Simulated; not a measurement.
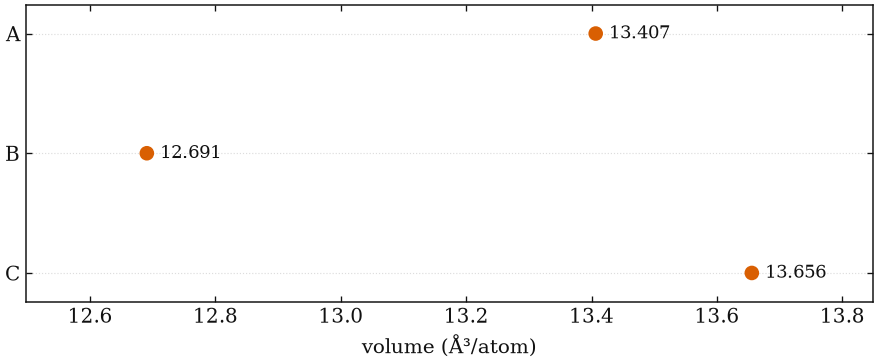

Plotted: volume by functional for YOF, space group P4/nmm (No. 129). The labels are replaced by letters. In alphabetical order the cases are: LDA; PBE; PBE+D3(BJ).

Starting cell:
```xyz
6
Lattice="3.8323 0.0000 0.0000 0.0000 3.8323 0.0000 0.0000 0.0000 5.4467" Properties=species:S:1:pos:R:3 pbc="T T T"
Y     1.9161    0.0000    3.8752
Y     0.0000    1.9161    1.5715
O     0.0000    0.0000    2.7233
O     1.9161    1.9161    2.7233
F     1.9161    1.9161    0.0000
F     0.0000    0.0000    0.0000
```

How it was computed, with an electronic-structure code: volume and cell lengths of one structure relaxed by several density functionals; plane waves with PAW datasets, Γ-centred k mesh. All runs: no spin polarisation.

occupations Gaussian; smearing width 0.02 eV.

The space group named is that of the starting cell.

**Which letter stands for which functional?**

A: PBE+D3(BJ) (13.4 Å³/atom); B: LDA (12.7 Å³/atom); C: PBE (13.7 Å³/atom).

Run times: 3 of the runs behind this (inputs of 6 atoms) took 9.8 to 21 s of wall time each, on 1 to 4 threads of Arm Neoverse V2 or Intel Xeon 6975P-C (Granite Rapids). The hosts were shared with other jobs. The program was a development build.
